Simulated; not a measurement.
## Nudged elastic band, with input and output: Mg5Zn2O8 (charge −2) (part 1 of 2)

System: Mg5Zn2O8 (defect cell, 15 atoms in the cell, total charge −2).
Method: DFT PBE, scalar-relativistic, plane waves, PAW, no spin polarisation.

The structure derives from a Materials Project entry. It belongs to a series of runs on one base structure; here: band between the two ends.

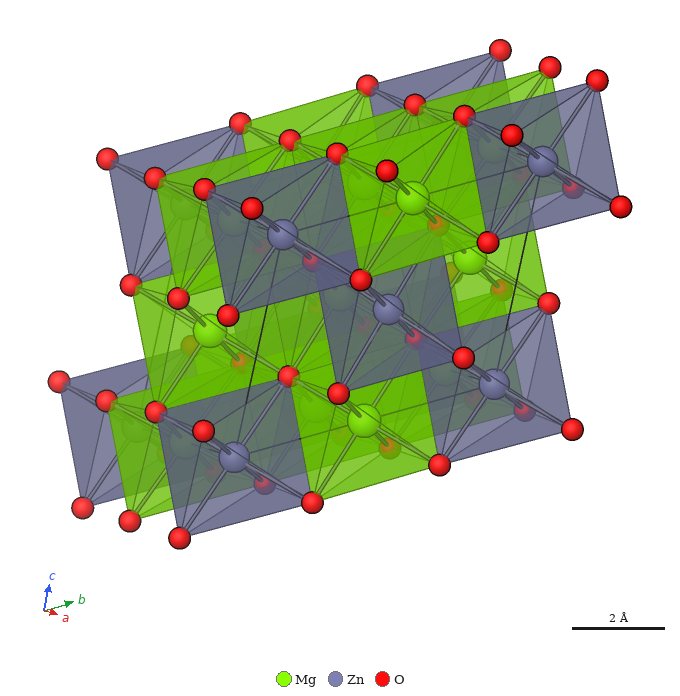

Figure 1. The structure as given in the input (polyhedral view of the cell of the calculation, seen slightly off an axis; polyhedra are completed across the faces of the cell).

### Results in brief

- outcome: converged
- highest image above the start: 0.844 eV
- highest image above the end: 0.844 eV
- electrons treated: 124
- hardware: 4 threads of Arm Neoverse V1, 24 GiB of memory available, shared host
- wall time: 2.7 min (CPU time 11 min)
- peak memory: 0.98 GiB

### Remarks

The order of the saddle point was not checked.

### Input file
```yaml
crystal:
  lattice:
    - [-6.0394792171, 0.0, 0.0]
    - [-3.0197396086, -4.2724936186, -3.0252126966]
    - [-3.0197396086, -4.2724936186, 3.0252126966]
  atoms:
    - { symbol: Mg, position: [0.5, 0.0, 0.0] }
    - { symbol: Mg, position: [0.5, 0.5, 0.5] }
    - { symbol: Mg, position: [1.0, 0.5, 0.0] }
    - { symbol: Mg, position: [0.5, 0.0, 0.5] }
    - { symbol: Mg, position: [0.5, 0.5, 0.0] }
    - { symbol: Zn, position: [0.0, 0.0, 0.0] }
    - { symbol: Zn, position: [0.0, 0.5, 0.5] }
    - { symbol: O, position: [0.7370561336, 0.2630650453, 0.2407862032] }
    - { symbol: O, position: [0.7370561336, 0.7407862032, 0.7630650453] }
    - { symbol: O, position: [0.2613996429, 0.249917634, 0.749917634] }
    - { symbol: O, position: [0.2640068122, 0.7390806316, 0.2390806316] }
    - { symbol: O, position: [0.7359931878, 0.2609193684, 0.7609193684] }
    - { symbol: O, position: [0.7386003571, 0.750082366, 0.250082366] }
    - { symbol: O, position: [0.2629438664, 0.7369349547, 0.7592137968] }
    - { symbol: O, position: [0.2629438664, 0.2592137968, 0.2369349547] }
total_charge: -2
basis:
  ecutwfc: 420
kpoints:
  mp_grid: { grid: [4, 4, 4] }
hamiltonian:
  xc: pbe
scf:
  occupations: { method: gaussian, width: 0.05 }
output:
  forces: true
neb:
  images: 1
  f_tol: 0.05
  max_iterations: 60
  order_check: false
  final_atoms:
    - { symbol: Mg, position: [0.5, 0.0, 0.0] }
    - { symbol: Mg, position: [0.5, 0.5, 0.5] }
    - { symbol: Mg, position: [1.0, 0.5, 0.0] }
    - { symbol: Mg, position: [0.0, 0.0, 0.5] }
    - { symbol: Mg, position: [0.5, 0.5, 0.0] }
    - { symbol: Zn, position: [0.0, 0.0, 0.0] }
    - { symbol: Zn, position: [0.0, 0.5, 0.5] }
    - { symbol: O, position: [0.7590926186, 0.2630650424, 0.2407862024] }
    - { symbol: O, position: [0.7590926186, 0.7407862024, 0.7630650424] }
    - { symbol: O, position: [0.2421680699, 0.2609193688, 0.7609193688] }
    - { symbol: O, position: [0.2612349159, 0.750082364, 0.250082364] }
    - { symbol: O, position: [0.7387650841, 0.249917636, 0.749917636] }
    - { symbol: O, position: [0.7578319301, 0.7390806312, 0.2390806312] }
    - { symbol: O, position: [0.2409073814, 0.7369349576, 0.7592137976] }
    - { symbol: O, position: [0.2409073814, 0.2592137976, 0.2369349576] }
  climbing: false
```

Launched with:
```bash
dft run input.yaml --threads 4 --pin off --max-ram 9216MiB --backend cpu --events-out ev --progress --plain --runs-dir out
```

### Log
```
Warning: neb: disabling space-group detection — the band's intermediate images generally break the endpoint symmetry, so no spatial operation reduces the k-mesh or symmetrises the density, except that a semilocal band can use its path's symmetry ahead of convergence; time reversal is kept, so that k and −k are solved as one point where they differ and the mesh holds both, and exact exchange and, on two spinor components, a DFT+U term hold to it where the run has them: on two components no moment then forms, and a state that bears one, which a typed moment (crystal.atoms[].spin; refused beside efield: under a hybrid functional) reaches, can lie lower, under hf by electronvolts; crystal.symmetry.detect: false (a key that needs symmetry detection or time reversal refuses this as the deck is read) with time_reversal: false beside it drops time reversal too
Engine: dft, aarch64-unknown-linux-gnu
Pseudopotentials: kind: paw
Pseudopotential: Mg, paw, valence charge 10, recommended cutoff 420 eV (normal), Mg.paw
Pseudopotential: Zn, paw, valence charge 12, recommended cutoff 420 eV (normal), Zn.paw
Pseudopotential: O, paw, valence charge 6, recommended cutoff 420 eV (normal), O.paw
Functional definition: PBE
  parameter kappa = 0.804
  parameter beta = 0.06672455060314922
  exchange = pbe_x(kappa = kappa, mu = beta*pi^2/3)
  correlation = pbe_c(beta = beta)
NEB image 0
Crystal: 15 atoms, lattice volume = 156.123 Å³
Basis set: ecut = 420 eV, 3091 PW (Γ), exchange–correlation on 90×90×90 points (8 copies of the dense FFT grid, shifted against one another)
Bands: 77, of which v1, the nominal top of the filled ones, is band 62 counted from 1 (61 counted from 0)
Symmetry: 1 space group operations
k-points: 36 of 64 (time reversal used)
Non-local potential: Mg, projectors of the file, l = 0: 3, l = 1: 2, l = 2: 1
Non-local potential: Zn, projectors of the file, l = 0: 2, l = 1: 2, l = 2: 3, l = 3: 1
Non-local potential: O, projectors of the file, l = 0: 2, l = 1: 2, l = 2: 1
PAW form: soft (Blöchl's): semilocal exchange-correlation on the pseudo side does not see the compensation charge
PAW one-centre angular grid: Mg, 110 points (default); XC on 64 Gauss nodes
PAW one-centre angular grid: Zn, 590 points (default); XC on 64 Gauss nodes
PAW one-centre angular grid: O, 110 points (default); XC on 64 Gauss nodes
Initial density: superposition of atomic densities (neutral atoms scaled as one to the charged cell's electrons: chi_scale 0, normalization atom), corrected by the library's trained network
Initial wavefunctions: pseudopotential atomic-orbital guess
Functional: x = pbe(κ = 0.804, μ = 0.2195149727645171), c = pbe(β = 0.06672455060314922)
SCF iter   1: F=—  HF=-20793.528842 eV  |F-HF|=—  |Δ(HF+E_count)|=         —  Δρ=5.58e-2  dr2=3.31e0  ethr=1.77e-3  ⟨swp⟩=6.1  Hψ=11759  notcnv=0  defer=79
preconditioner: auto → Resta (q_TF=auto, 2.626 Å⁻¹)  ε∞=4.5  [insulator: Δε(μ)=2.740 eV  Ē_g=14.469 eV  σ=0.050 eV  W_gap=1.00  n_scr=58 (ndim 8)  ℏωp=27.2 eV  f_vac=0.030  D(μ)=0.00/eV (n_scr^D=0)  ε∞_Penn≈4.5]
SCF iter   2: F=—  HF=-20792.402156 eV  |F-HF|=—  |Δ(HF+E_count)|=    1.13e0  Δρ=2.08e-2  dr2=5.65e-1  ethr=1.77e-3  ⟨swp⟩=2.0  Hψ=4647  notcnv=0  defer=321
SCF iter   3: F=—  HF=-20792.166718 eV  |F-HF|=—  |Δ(HF+E_count)|=   2.35e-1  Δρ=1.12e-2  dr2=2.23e-1  ethr=4.55e-4  ⟨swp⟩=2.1  Hψ=4659  notcnv=0  defer=315
SCF iter   4: F=—  HF=-20792.092194 eV  |F-HF|=—  |Δ(HF+E_count)|=   7.45e-2  Δρ=4.07e-3  dr2=2.60e-2  ethr=1.80e-4  ⟨swp⟩=2.5  Hψ=3926  notcnv=0  defer=315
SCF iter   5: F=—  HF=-20792.090045 eV  |F-HF|=—  |Δ(HF+E_count)|=   2.15e-3  Δρ=2.62e-3  dr2=8.52e-3  ethr=2.09e-5  ⟨swp⟩=2.0  Hψ=4653  notcnv=0  defer=315
SCF iter   6: F=—  HF=-20792.088150 eV  |F-HF|=—  |Δ(HF+E_count)|=   1.90e-3  Δρ=6.20e-4  dr2=7.84e-4  ethr=6.87e-6  ⟨swp⟩=2.0  Hψ=3982  notcnv=0  defer=315
SCF iter   7: F=—  HF=-20792.088351 eV  |F-HF|=—  |Δ(HF+E_count)|=   2.01e-4  Δρ=2.58e-4  dr2=1.46e-4  ethr=6.32e-7  ⟨swp⟩=2.0  Hψ=3573  notcnv=0  defer=315
SCF iter   8: F=—  HF=-20792.088447 eV  |F-HF|=—  |Δ(HF+E_count)|=   9.62e-5  Δρ=1.76e-4  dr2=3.86e-5  ethr=1.18e-7  ⟨swp⟩=2.0  Hψ=3897  notcnv=0  defer=315
SCF iter   9: F=—  HF=-20792.088540 eV  |F-HF|=—  |Δ(HF+E_count)|=   9.27e-5  Δρ=4.56e-5  dr2=3.45e-6  ethr=3.11e-8  ⟨swp⟩=2.0  Hψ=3892  notcnv=0  defer=315
SCF iter  10: F=—  HF=-20792.088544 eV  |F-HF|=—  |Δ(HF+E_count)|=   4.05e-6  Δρ=2.81e-5  dr2=9.94e-7  ethr=2.78e-9  ⟨swp⟩=2.1  Hψ=4081  notcnv=0  defer=315
SCF iter  11: F=—  HF=-20792.088545 eV  |F-HF|=—  |Δ(HF+E_count)|=   5.39e-7  Δρ=1.74e-5  dr2=3.37e-7  ethr=8.02e-10  ⟨swp⟩=2.0  Hψ=3919  notcnv=0  defer=315
SCF iter  12: F=-20792.088545 eV  HF=-20792.088545 eV  |F-HF|=4.47e-10  |Δ(HF+E_count)|=   2.04e-8  Δρ=6.23e-6  dr2=4.16e-8  ethr=8.06e-11  ⟨swp⟩=3.0  Hψ=10202  notcnv=0
SCF 1 converged in 12 iterations: F = -20792.088545 eV  dr2 = 4.16e-8
  greatest PAW one-centre occupation: 1.000 electrons in one spin orbital (limit 2), on the Mg atom at site 4 (counted from 0), in its partial waves of l = 0
NSCF: frozen V_eff on 36 k-points
NEB image 2
SCF iter   1: F=—  HF=-20793.528821 eV  |F-HF|=—  |Δ(HF+E_count)|=         —  Δρ=5.58e-2  dr2=3.31e0  ethr=1.77e-3  ⟨swp⟩=6.0  Hψ=11688  notcnv=0  defer=83
SCF iter   2: F=—  HF=-20792.402161 eV  |F-HF|=—  |Δ(HF+E_count)|=    1.13e0  Δρ=2.08e-2  dr2=5.65e-1  ethr=1.77e-3  ⟨swp⟩=2.0  Hψ=4647  notcnv=0  defer=321
SCF iter   3: F=—  HF=-20792.166665 eV  |F-HF|=—  |Δ(HF+E_count)|=   2.35e-1  Δρ=1.12e-2  dr2=2.23e-1  ethr=4.55e-4  ⟨swp⟩=2.1  Hψ=4659  notcnv=0  defer=315
SCF iter   4: F=—  HF=-20792.092190 eV  |F-HF|=—  |Δ(HF+E_count)|=   7.45e-2  Δρ=4.07e-3  dr2=2.60e-2  ethr=1.80e-4  ⟨swp⟩=2.5  Hψ=3927  notcnv=0  defer=315
SCF iter   5: F=—  HF=-20792.090044 eV  |F-HF|=—  |Δ(HF+E_count)|=   2.15e-3  Δρ=2.62e-3  dr2=8.50e-3  ethr=2.09e-5  ⟨swp⟩=2.0  Hψ=4653  notcnv=0  defer=315
SCF iter   6: F=—  HF=-20792.088150 eV  |F-HF|=—  |Δ(HF+E_count)|=   1.89e-3  Δρ=6.20e-4  dr2=7.84e-4  ethr=6.86e-6  ⟨swp⟩=2.0  Hψ=3982  notcnv=0  defer=315
SCF iter   7: F=—  HF=-20792.088354 eV  |F-HF|=—  |Δ(HF+E_count)|=   2.04e-4  Δρ=2.58e-4  dr2=1.46e-4  ethr=6.33e-7  ⟨swp⟩=2.0  Hψ=3565  notcnv=0  defer=315
SCF iter   8: F=—  HF=-20792.088448 eV  |F-HF|=—  |Δ(HF+E_count)|=   9.39e-5  Δρ=1.75e-4  dr2=3.83e-5  ethr=1.18e-7  ⟨swp⟩=2.0  Hψ=3897  notcnv=0  defer=315
SCF iter   9: F=—  HF=-20792.088540 eV  |F-HF|=—  |Δ(HF+E_count)|=   9.25e-5  Δρ=4.57e-5  dr2=3.47e-6  ethr=3.09e-8  ⟨swp⟩=2.0  Hψ=3892  notcnv=0  defer=315
SCF iter  10: F=—  HF=-20792.088544 eV  |F-HF|=—  |Δ(HF+E_count)|=   4.03e-6  Δρ=2.79e-5  dr2=9.86e-7  ethr=2.80e-9  ⟨swp⟩=2.1  Hψ=4081  notcnv=0  defer=315
SCF iter  11: F=—  HF=-20792.088545 eV  |F-HF|=—  |Δ(HF+E_count)|=   5.49e-7  Δρ=1.74e-5  dr2=3.39e-7  ethr=7.95e-10  ⟨swp⟩=2.0  Hψ=3921  notcnv=0  defer=315
SCF iter  12: F=-20792.088545 eV  HF=-20792.088545 eV  |F-HF|=4.66e-10  |Δ(HF+E_count)|=   2.10e-8  Δρ=6.21e-6  dr2=4.15e-8  ethr=8.06e-11  ⟨swp⟩=3.0  Hψ=10215  notcnv=0
SCF 2 converged in 12 iterations: F = -20792.088545 eV  dr2 = 4.15e-8
  greatest PAW one-centre occupation: 1.000 electrons in one spin orbital (limit 2), on the Mg atom at site 2 (counted from 0), in its partial waves of l = 0
NSCF: frozen V_eff on 36 k-points
NEB end point (image 0): max|allowed force component| = 2.747e-3 eV/Å (the criterion of neb.relax_end_points is 1.000e-2)
NEB end point (image 2): max|allowed force component| = 2.746e-3 eV/Å (the criterion of neb.relax_end_points is 1.000e-2)
NEB image 1
SCF iter   1: F=—  HF=-20789.466169 eV  |F-HF|=—  |Δ(HF+E_count)|=         —  Δρ=6.08e-2  dr2=4.95e0  ethr=1.77e-3  ⟨swp⟩=6.0  Hψ=11848  notcnv=0  defer=83
preconditioner: auto → Resta (q_TF=auto, 2.626 Å⁻¹)  ε∞=4.6  [insulator: Δε(μ)=2.632 eV  Ē_g=14.315 eV  σ=0.050 eV  W_gap=1.00  n_scr=58 (ndim 8)  ℏωp=27.2 eV  f_vac=0.029  D(μ)=0.00/eV (n_scr^D=0)  ε∞_Penn≈4.6]
SCF iter   2: F=—  HF=-20787.927988 eV  |F-HF|=—  |Δ(HF+E_count)|=    1.54e0  Δρ=2.29e-2  dr2=8.17e-1  ethr=1.77e-3  ⟨swp⟩=2.6  Hψ=4910  notcnv=0  defer=323
SCF iter   3: F=—  HF=-20787.611142 eV  |F-HF|=—  |Δ(HF+E_count)|=   3.17e-1  Δρ=1.24e-2  dr2=3.58e-1  ethr=6.59e-4  ⟨swp⟩=2.0  Hψ=4639  notcnv=0  defer=323
SCF iter   4: F=—  HF=-20787.483067 eV  |F-HF|=—  |Δ(HF+E_count)|=   1.28e-1  Δρ=5.75e-3  dr2=5.74e-2  ethr=2.89e-4  ⟨swp⟩=3.0  Hψ=3995  notcnv=0  defer=323
SCF iter   5: F=—  HF=-20787.469730 eV  |F-HF|=—  |Δ(HF+E_count)|=   1.33e-2  Δρ=2.69e-3  dr2=1.06e-2  ethr=4.63e-5  ⟨swp⟩=2.0  Hψ=4630  notcnv=0  defer=338
SCF iter   6: F=—  HF=-20787.467144 eV  |F-HF|=—  |Δ(HF+E_count)|=   2.59e-3  Δρ=8.36e-4  dr2=1.21e-3  ethr=8.51e-6  ⟨swp⟩=2.0  Hψ=3730  notcnv=0  defer=338
SCF iter   7: F=—  HF=-20787.467415 eV  |F-HF|=—  |Δ(HF+E_count)|=   2.71e-4  Δρ=5.10e-4  dr2=3.68e-4  ethr=9.73e-7  ⟨swp⟩=2.0  Hψ=3946  notcnv=0  defer=338
SCF iter   8: F=—  HF=-20787.467460 eV  |F-HF|=—  |Δ(HF+E_count)|=   4.46e-5  Δρ=2.28e-4  dr2=6.56e-5  ethr=2.97e-7  ⟨swp⟩=2.0  Hψ=3946  notcnv=0  defer=338
SCF iter   9: F=—  HF=-20787.467572 eV  |F-HF|=—  |Δ(HF+E_count)|=   1.12e-4  Δρ=5.67e-5  dr2=3.89e-6  ethr=5.29e-8  ⟨swp⟩=2.0  Hψ=3946  notcnv=0  defer=338
SCF iter  10: F=—  HF=-20787.467575 eV  |F-HF|=—  |Δ(HF+E_count)|=   2.36e-6  Δρ=3.09e-5  dr2=1.33e-6  ethr=3.14e-9  ⟨swp⟩=2.0  Hψ=3874  notcnv=0  defer=338
SCF iter  11: F=—  HF=-20787.467575 eV  |F-HF|=—  |Δ(HF+E_count)|=   4.42e-7  Δρ=1.94e-5  dr2=4.25e-7  ethr=1.07e-9  ⟨swp⟩=2.0  Hψ=3898  notcnv=0  defer=338
SCF iter  12: F=—  HF=-20787.467575 eV  |F-HF|=—  |Δ(HF+E_count)|=   4.75e-8  Δρ=1.04e-5  dr2=1.17e-7  ethr=3.43e-10  ⟨swp⟩=2.0  Hψ=3905  notcnv=0  defer=338
SCF iter  13: F=-20787.467575 eV  HF=-20787.467575 eV  |F-HF|=6.37e-9  |Δ(HF+E_count)|=   2.11e-8  Δρ=2.51e-6  dr2=1.01e-8  ethr=8.06e-11  ⟨swp⟩=4.0  Hψ=8594  notcnv=0
SCF 3 converged in 13 iterations: F = -20787.467575 eV  dr2 = 1.01e-8
  greatest PAW one-centre occupation: 1.001 electrons in one spin orbital (limit 2), on the Mg atom at site 3 (counted from 0), in its partial waves of l = 1
NEB iter   1: max|band force component| = 9.033e0 eV/Å  barrier→ = 4.6210 eV  barrier← = 4.6210 eV  Δτ_max = 0.1039 Å  (37 SCF iters)
NEB image 1
Initial density: handed on by an earlier stage of this run
Initial wavefunctions: those handed on with the density
iter 1 solved again at ethr=9.00e-5 eV; its pass at ethr=3.10e-3 eV (dr2=1.12e-1 eV) is discarded
SCF iter   1: F=—  HF=-20789.508986 eV  |F-HF|=—  |Δ(HF+E_count)|=         —  Δρ=1.37e-2  dr2=1.12e-1  ethr=9.00e-5  ⟨swp⟩=3.1  Hψ=12275  notcnv=0
preconditioner: auto → Resta (q_TF=auto, 2.626 Å⁻¹)  ε∞=4.4  [insulator: Δε(μ)=2.114 eV  Ē_g=14.687 eV  σ=0.050 eV  W_gap=1.00  n_scr=58 (ndim 8)  ℏωp=27.2 eV  f_vac=0.017  D(μ)=0.00/eV (n_scr^D=0)  ε∞_Penn≈4.4]
SCF iter   2: F=—  HF=-20789.500014 eV  |F-HF|=—  |Δ(HF+E_count)|=   8.97e-3  Δρ=6.81e-3  dr2=2.76e-2  ethr=9.00e-5  ⟨swp⟩=2.0  Hψ=4408  notcnv=0
SCF iter   3: F=—  HF=-20789.503197 eV  |F-HF|=—  |Δ(HF+E_count)|=   3.18e-3  Δρ=2.47e-3  dr2=6.58e-3  ethr=2.22e-5  ⟨swp⟩=2.1  Hψ=4536  notcnv=0
SCF iter   4: F=—  HF=-20789.502383 eV  |F-HF|=—  |Δ(HF+E_count)|=   8.13e-4  Δρ=6.31e-4  dr2=8.73e-4  ethr=5.31e-6  ⟨swp⟩=2.0  Hψ=3996  notcnv=0
SCF iter   5: F=—  HF=-20789.502411 eV  |F-HF|=—  |Δ(HF+E_count)|=   2.73e-5  Δρ=4.63e-4  dr2=2.87e-4  ethr=7.04e-7  ⟨swp⟩=2.0  Hψ=4144  notcnv=0
SCF iter   6: F=—  HF=-20789.502282 eV  |F-HF|=—  |Δ(HF+E_count)|=   1.29e-4  Δρ=9.53e-5  dr2=2.11e-5  ethr=2.32e-7  ⟨swp⟩=2.0  Hψ=4111  notcnv=0
SCF iter   7: F=—  HF=-20789.502412 eV  |F-HF|=—  |Δ(HF+E_count)|=   1.30e-4  Δρ=5.39e-5  dr2=4.11e-6  ethr=1.70e-8  ⟨swp⟩=2.0  Hψ=3750  notcnv=0
SCF iter   8: F=—  HF=-20789.502412 eV  |F-HF|=—  |Δ(HF+E_count)|=   6.02e-7  Δρ=2.52e-5  dr2=8.62e-7  ethr=3.31e-9  ⟨swp⟩=2.0  Hψ=4038  notcnv=0
SCF iter   9: F=-20789.502412 eV  HF=-20789.502412 eV  |F-HF|=1.12e-8  |Δ(HF+E_count)|=   1.29e-7  Δρ=5.64e-6  dr2=6.25e-8  ethr=8.06e-11  ⟨swp⟩=3.0  Hψ=10450  notcnv=0
SCF 4 converged in 9 iterations: F = -20789.502412 eV  dr2 = 6.25e-8
NEB iter   2: max|band force component| = 4.550e0 eV/Å  barrier→ = 2.5861 eV  barrier← = 2.5861 eV  Δτ_max = 0.1229 Å  (9 SCF iters)
[... from here on the SCF iterations and repeated set-up lines of each step are left out, up to the last step ...]
NEB image 1
SCF 5 converged in 9 iterations: F = -20790.422128 eV  dr2 = 9.85e-8
NEB iter   3: max|band force component| = 1.018e0 eV/Å  barrier→ = 1.6664 eV  barrier← = 1.6664 eV  Δτ_max = 0.0492 Å  (9 SCF iters)
NEB image 1
SCF 6 converged in 8 iterations: F = -20790.552081 eV  dr2 = 8.65e-8
NEB iter   4: max|band force component| = 5.459e-1 eV/Å  barrier→ = 1.5365 eV  barrier← = 1.5365 eV  Δτ_max = 0.0892 Å  (8 SCF iters)
NEB image 1
SCF 7 converged in 8 iterations: F = -20790.648860 eV  dr2 = 5.32e-8
NEB iter   5: max|band force component| = 7.016e-1 eV/Å  barrier→ = 1.4397 eV  barrier← = 1.4397 eV  Δτ_max = 0.0355 Å  (8 SCF iters)
NEB image 1
SCF 8 converged in 7 iterations: F = -20790.723677 eV  dr2 = 6.17e-8
NEB iter   6: max|band force component| = 9.539e-1 eV/Å  barrier→ = 1.3649 eV  barrier← = 1.3649 eV  Δτ_max = 0.0532 Å  (7 SCF iters)
NEB image 1
SCF 9 converged in 8 iterations: F = -20790.858977 eV  dr2 = 4.09e-8
```
